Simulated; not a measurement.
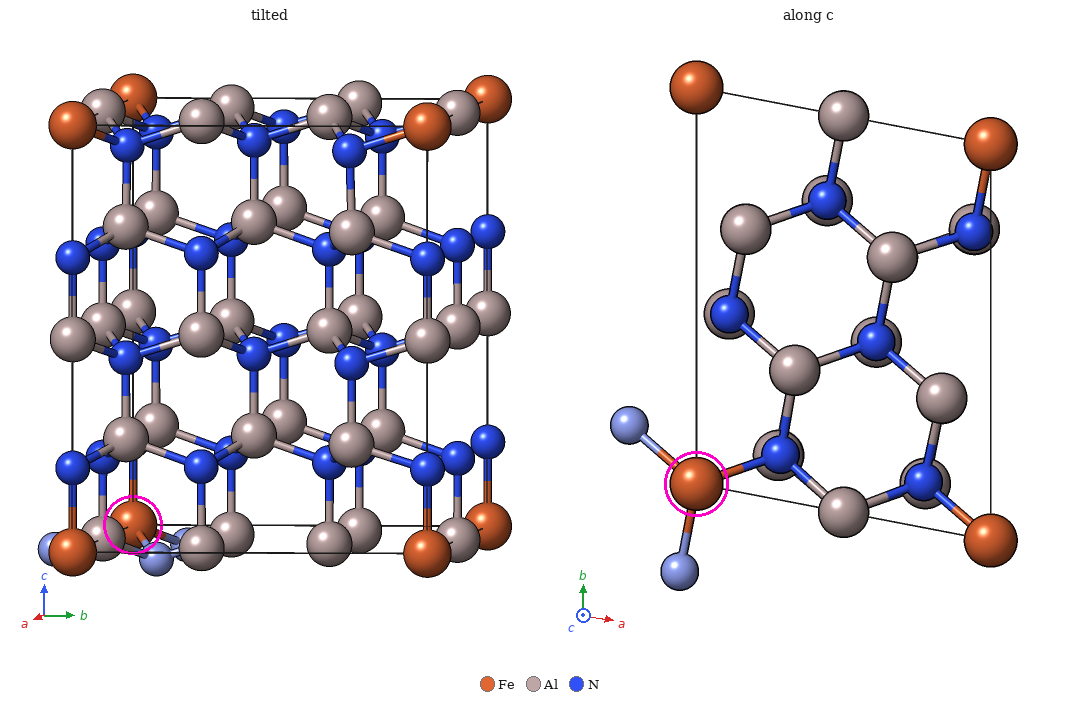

Shown here is a ball-and-stick view of the crystal, taken slightly off an axis and along the c axis. The lines enclose the cell (the run's own, in a reduced setting); boundary atoms appear with their images. The neighbours of the ringed atom that lie outside the box are added in fainter colours.

Cell parameters: a = 6.226 Å, b = 8.236 Å, c = 9.962 Å, α = 90.00°, β = 90.00°, γ = 100.89°.

The composition is Al23FeN24.

What lies around Al?

Answer. Four N in a tetrahedral arrangement at about 1.9 Å.

What is the environment of the ringed atom?

Answer. It is the only iron atom in the cell, bonded to four N in a tetrahedral arrangement at about 1.9 Å.

Describe the connectivity.

Answer. The bonds build a three-dimensional framework.

The structure comes from a structure as deposited in the Crystallography Open Database, repeated into a supercell with a point defect put in. The atoms were relaxed in a fixed cell with the program, DFT, PBE, plane-wave PAW, scalar-relativistic.

At this level of theory the cell isn't at rest (compressed, at 5 GPa), so its distances can differ from those at equilibrium, the more so the softer the solid.

A run of the calculation behind this (48 atoms in its input) took 4.9 min on 4 threads of Arm Neoverse V2, with a peak memory of 3.1 GiB. The command was `dft run input.yaml --threads 4 --pin off --max-ram 8192MiB --backend cpu --events-out ev --progress --plain --runs-dir out`. The host was shared, so the time is rough. The program was a development build.
